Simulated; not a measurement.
CoSn15O32: several calculations on one system

### Relaxation

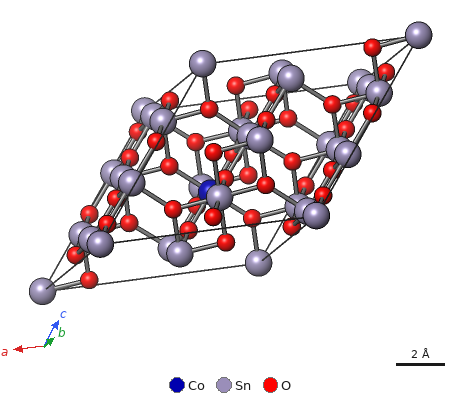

A defect cell of composition CoSn15O32, before the relaxation. A ball-and-stick model of the cell of the calculation, seen from a free direction.

Case: Co on a Sn site (a), charge +0, atoms relaxed at the host's cell, started again with a moment of 1 muB.

Theory: DFT PBE, scalar-relativistic, plane waves, PAW.

(plane-wave cutoff 420 eV; k-point mesh 2 × 2 × 2; occupations gaussian; smearing width 0.01 eV; mesh shifted by (0.5, 0.5, 0.5); collinear spin; atoms relaxed in a fixed cell; force threshold 0.025 eV/Å; at most 45 steps)

```
CELL_PARAMETERS angstrom
4.82652 -4.82837 -6.47633
4.82652 4.82837 6.47633
-4.82652 -4.82837 6.47633
ATOMIC_POSITIONS crystal
Co 0.50000 0.37500 0.37500
Sn 0.50000 0.62161 0.62161
Sn 0.00000 0.37500 0.87500
Sn 0.00000 0.62500 0.12500
Sn 0.00000 0.87500 0.37500
Sn 0.00000 0.12500 0.62500
Sn 0.50000 0.87500 0.87500
Sn 0.50000 0.12839 0.12839
Sn 0.50000 0.00172 0.50053
Sn 0.50000 0.24947 0.74828
Sn 0.00303 0.00252 0.00252
Sn 0.00303 0.25051 0.25051
Sn 0.99697 0.49949 0.49949
Sn 0.99697 0.74748 0.74748
Sn 0.50000 0.50053 0.00172
Sn 0.50000 0.74828 0.24947
O 0.49995 0.16959 0.35280
O 0.49995 0.39715 0.58036
O 0.00156 0.15413 0.84689
O 0.00156 0.40467 0.09743
O 0.99834 0.65251 0.34528
O 0.99834 0.90306 0.59582
O 0.49995 0.65129 0.84490
O 0.49995 0.90505 0.09866
O 0.80482 0.52738 0.52743
O 0.80640 0.77816 0.77821
O 0.30597 0.53035 0.02562
O 0.30834 0.77915 0.27919
O 0.30597 0.02556 0.53041
O 0.30834 0.27915 0.77919
O 0.80563 0.02779 0.02784
O 0.80640 0.27819 0.27825
O 0.19518 0.22262 0.22257
O 0.19360 0.47181 0.47175
O 0.69403 0.21965 0.72438
O 0.69166 0.47085 0.97081
O 0.69403 0.72444 0.21959
O 0.69166 0.97085 0.47081
O 0.19437 0.72221 0.72216
O 0.19360 0.97184 0.97179
O 0.50005 0.35285 0.16964
O 0.50005 0.58041 0.39720
O 0.99844 0.34533 0.65257
O 0.99844 0.59587 0.90311
O 0.00166 0.84694 0.15418
O 0.00166 0.09749 0.40472
O 0.50005 0.84495 0.65134
O 0.50005 0.09871 0.90510
```

Predict the outcome.

Answer. Over 3 accepted moves (4 points after the start) the energy falls by 0.231 eV per cell of the calculation. Largest force component: 0.84 eV/Å at the start, 0.019 eV/Å at the end. 1 step only repeated the SCF at the same geometry. The largest moves, 0.15 Å, are those of O25 and O33. O25 goes along [−2 −1 −1]. Largest moves by element: O 0.15 Å, Sn 0.06 Å. Co stays in place. The lattice vectors keep their values. Near-neighbour distances that change, for instance: Co1–O25 2.081 → 1.932 Å, Sn7–O31 2.087 → 2.167 Å, Sn11–O33 2.074 → 2.141 Å, Co1–O17 1.933 → 1.961 Å. Among the angles between lasting bonds that change: Sn11–O33–Sn12 101.5° → 97.9°, Sn2–O34–Sn13 130.6° → 133.0°, Sn2–O34–Sn12 127.4° → 125.1°.

After the run, drawn alike:

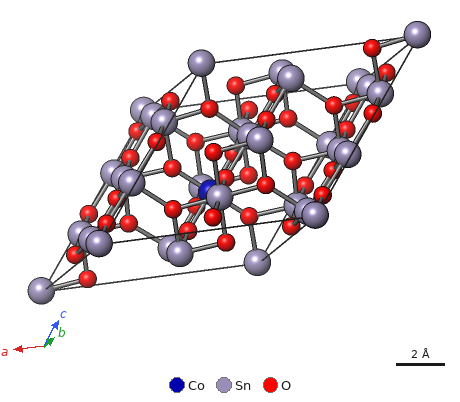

### Relaxation

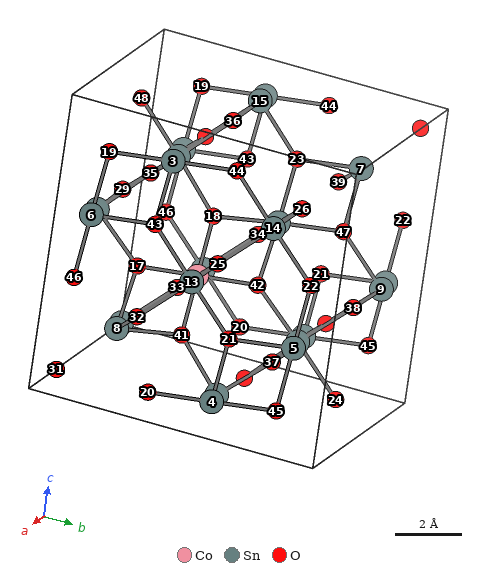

This is the input geometry for a relaxation of a defect cell of composition CoSn$_{15}$O$_{32}$ (cell charge +1). A ball-and-stick model of the cell of the calculation, seen slightly off an axis.

Case: Co on a Sn site (a), charge +1, atoms relaxed at the host's cell.

Theory: DFT PBE, scalar-relativistic, plane waves, PAW.

Set-up: plane-wave cutoff 420 eV; k-point mesh 2 × 2 × 2; occupations gaussian; smearing width 0.01 eV; mesh shifted by (0.5, 0.5, 0.5); collinear spin; atoms relaxed in a fixed cell; force threshold 0.025 eV/Å; at most 45 steps.

```
CELL_PARAMETERS angstrom
4.82652 -4.82837 -6.47633
4.82652 4.82837 6.47633
-4.82652 -4.82837 6.47633
ATOMIC_POSITIONS crystal
Co 0.50000 0.37500 0.37500
Sn 0.50000 0.62189 0.62189
Sn 0.00000 0.37500 0.87500
Sn 0.00000 0.62500 0.12500
Sn 0.00000 0.87500 0.37500
Sn 0.00000 0.12500 0.62500
Sn 0.50000 0.87500 0.87500
Sn 0.50000 0.12811 0.12811
Sn 0.50000 0.00318 0.49928
Sn 0.50000 0.25072 0.74682
Sn 0.01104 0.00590 0.00590
Sn 0.01104 0.25515 0.25514
Sn 0.98896 0.49485 0.49486
Sn 0.98896 0.74410 0.74410
Sn 0.50000 0.49928 0.00318
Sn 0.50000 0.74682 0.25072
O 0.49995 0.16668 0.35087
O 0.49995 0.39908 0.58327
O 0.00532 0.15605 0.84930
O 0.00532 0.40603 0.09928
O 0.99458 0.65068 0.34393
O 0.99458 0.90066 0.59391
O 0.49995 0.65269 0.84623
O 0.49995 0.90372 0.09727
O 0.78298 0.51647 0.51651
O 0.80684 0.78057 0.78062
O 0.30555 0.53047 0.02508
O 0.30796 0.77897 0.27900
O 0.30555 0.02502 0.53053
O 0.30796 0.27896 0.77900
O 0.81734 0.03365 0.03369
O 0.80684 0.27622 0.27627
O 0.21702 0.23353 0.23349
O 0.19316 0.47378 0.47373
O 0.69445 0.21953 0.72492
O 0.69204 0.47104 0.97100
O 0.69445 0.72498 0.21947
O 0.69204 0.97103 0.47100
O 0.18266 0.71635 0.71631
O 0.19316 0.96943 0.96938
O 0.50005 0.35092 0.16673
O 0.50005 0.58332 0.39913
O 0.99468 0.34397 0.65072
O 0.99468 0.59395 0.90070
O 0.00542 0.84934 0.15609
O 0.00542 0.09932 0.40607
O 0.50005 0.84628 0.65273
O 0.50005 0.09731 0.90377
```

Question: Predict the outcome.

Answer: The largest moves, 0.045 Å, are those of O17, O18, O41 and O42. O17 goes along [0 2 1]. By element the largest moves are O 0.045 Å, Sn 0.029 Å. Co stays in place. The cell doesn't change. Among the contacts that change: Sn10–O18 2.132 → 2.179 Å, Co1–O17 1.961 → 1.918 Å, Sn2–O18 2.109 → 2.139 Å, Sn10–O48 2.119 → 2.099 Å. Bond angles that change, for instance: O17–Sn8–O41 73.2° → 70.9°, Sn8–O41–Sn15 124.0° → 121.8°. The energy falls by 98.1 meV per cell of the calculation in 4 geometry steps. The largest force component goes from 0.64 to 0.012 eV/Å.

Step by step:

```csv
step,"E − E(0), meV/atom","largest force component, eV/Å"
0,0.00,0.6431
1,-1.44,0.2781
2,-1.96,0.1115
3,-2.03,0.0486
4,-2.04,0.0118
```

Limits of the set-up: the cell is charged, on a uniform background, and energies carry no finite-size correction.

### Defect

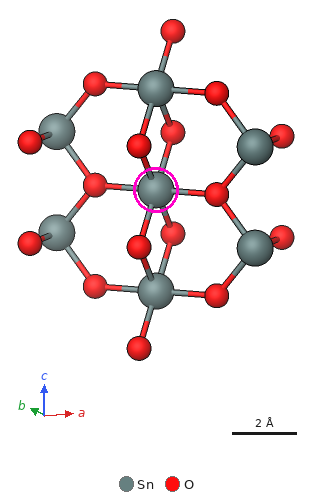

Perfect SnO₂. Style: ball-and-stick. Shown: the atoms within 5.4 Å of one point, in a slice 3.4 Å thick across the line of sight, slightly off an axis.

Method: DFT PBE, scalar-relativistic, plane waves, PAW. Set-up: plane-wave cutoff 420 eV; k-point mesh 2 × 2 × 2; occupations gaussian; smearing width 0.01 eV; mesh shifted by (0.5, 0.5, 0.5); collinear spin. The cell is small and the k-mesh coarse, so the numbers are rough. A uniform background neutralises the charged cell. The axes drawn are those of the host's conventional cell.

A tin atom is replaced by cobalt at the ringed place, in charge state +1. The supercell has 48 sites, and the atoms are relaxed at the host's cell.

### Predict the relaxed surroundings of the defect.

In the host the Sn atom has 6 O at 2.09 Å; the Co atom ends with 6 O at 1.92 to 1.94 Å. Of the host's atoms, an oxygen atom moves furthest from its site, by 0.18 Å. The cell's net moment is 2.00 μB.

The relaxed defect, seen from the same direction:

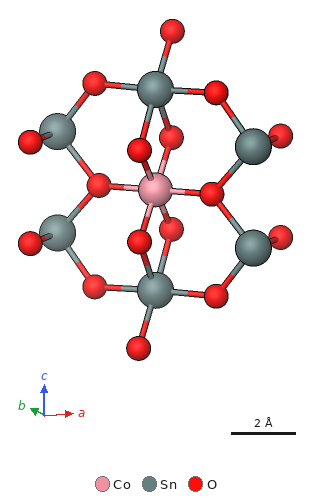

Wall time of the runs with 48 atoms in the input, where recorded: PBE single point, 14 s; PBE relaxation (2 runs), 5.6 to 6.5 min each. They ran on 4 threads of Arm Neoverse V1. Launch command: `dft run input.yaml --threads 4 --pin off --max-ram 6144MiB --backend cpu --events-out ev --progress --plain --runs-dir out`. This isn't a like-for-like benchmark. The machines were shared, and the program was a development build.
